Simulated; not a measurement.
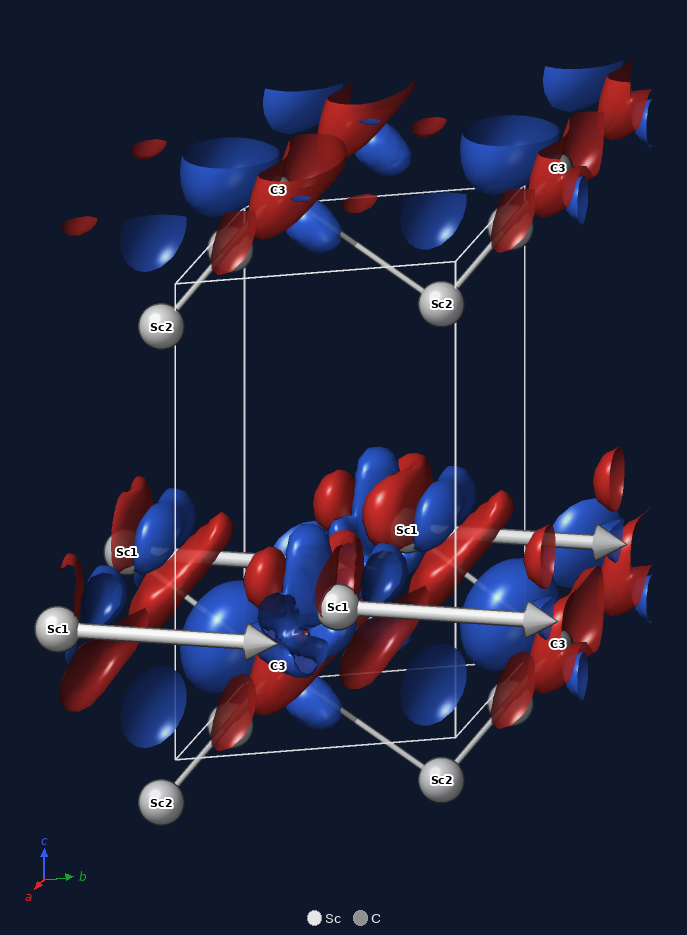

Figure. Sc$_{2}$C. Sc1 was moved by 0.15 Å along [1 2 0] in the axes of the cell drawn (arrow, not to scale). Change of the density less the rigid motion of the neutral atom's own density: blue surfaces at +0.01 and red ones at −0.01 e/Å³, in the cell of the calculation (origin moved) seen slightly off an axis.

Space group P-3m1. The cell comes from a database of computed structures, not from a measurement.

Computed with an electronic-structure code, DFT PBE, scalar-relativistic, plane waves, PAW.

In a PAW calculation such maps are meaningful between the atoms, not at the nuclei.

### Describe the electronic response.

About 0.10 e is rearranged in the cell. Outside the cores the largest gain lies at the edge of the masked core of C, and the largest loss lies there too, on other sides.

### How much does the computed force on the atom change?

The force on it changes by 0.84 eV/Å along the move, against it: a stiffness of about 5.6 eV/Å² for this sublattice shift.

Run times: 33 s (moved atom) and 22 s (base cell), on 1 thread of Intel(R) Xeon(R) 6975P-C (Granite Rapids) (shared host).
